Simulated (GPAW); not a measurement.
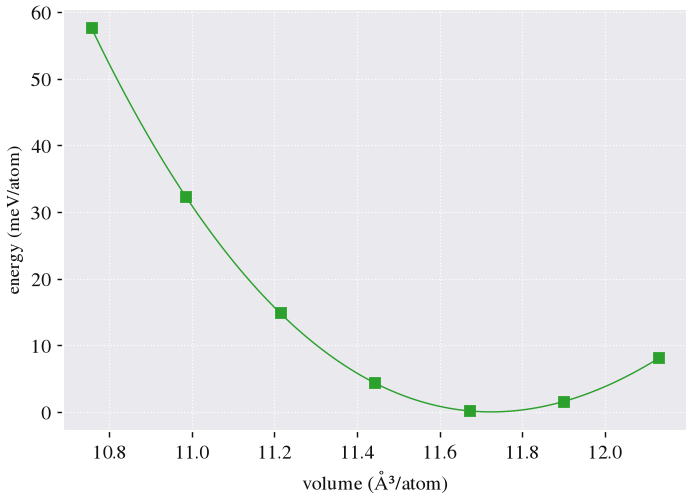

The picture above shows the energy against volume.

How it was computed, with GPAW 26.7.0: PAW DFT in plane waves, on a grid or in atomic orbitals, no spin polarisation; energies at scaled volumes of the given cell, shape and fractions fixed, counted from the fit's minimum, third-order Birch-Murnaghan fit. Level: RPBE with D4.

For which of these solids was it computed?
A. Ge, Fd-3m (No. 227)
B. GaN, F-43m (No. 216)
C. Si, Fd-3m (No. 227)

B, GaN: energy from 0.15 meV/atom to 57.59 meV/atom, V0 11.72 Å³/atom, B0 196 GPa. The others give: Si, energy from 0.35 meV/atom to 39.99 meV/atom, V0 19.61 Å³/atom, B0 96.6 GPa; Ge, energy from 0.27 meV/atom to 28.65 meV/atom, V0 22.93 Å³/atom, B0 65.7 GPa.

Timing: 3 timed runs behind this (RPBE+D4 equation of state; inputs of 2 atoms) took 54 s to 2 min of wall time each, on one thread of Arm Neoverse V1 or Arm Neoverse V2. The hosts were shared with other jobs, which can slow a run.
